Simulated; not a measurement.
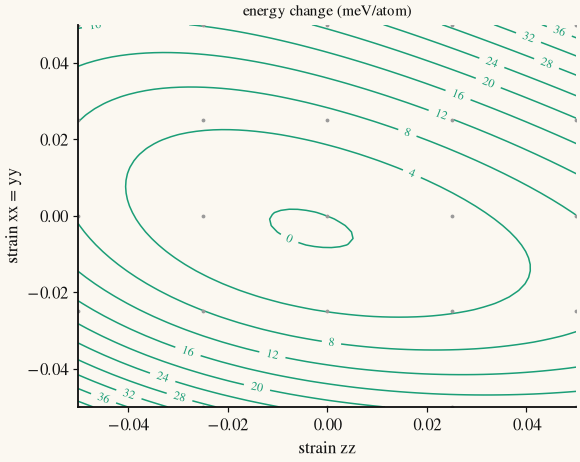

The picture above shows the map of the energy change over strain zz and strain xx = yy.

Calculation: biaxial strain in the xy plane and strain along z of a crystal, fractional coordinates fixed, by plane-wave density functional theory with PAW datasets, free energies less that of the undisturbed cell, pressure positive in compression. Level: r2SCAN, no spin polarisation.

### For which of these solids was it computed?
A. Ca, Im-3m (No. 229), 45.0 Å³/atom
B. LiCl, Fm-3m (No. 225), 16.9 Å³/atom
C. SbAs, R-3m (No. 166), 25.3 Å³/atom

B, LiCl: energy change from 0.00 meV/atom to 41.91 meV/atom. The others give: SbAs, energy change from −23 meV/atom to 156 meV/atom; Ca, energy change from −4.77 meV/atom to 72.23 meV/atom.

For Ca, limits of the calculation: reference crystal is not relaxed.

For LiCl, limits of the calculation: reference crystal is not relaxed.

For SbAs, limits of the calculation: reference crystal is not relaxed.

Run times: 73 of the runs behind this (r2SCAN single point) took 2.2 to 33 s of wall time each (median 17 s), on one thread of Arm Neoverse N1 or Arm Neoverse V1. The hosts were shared, and the program was a development build.
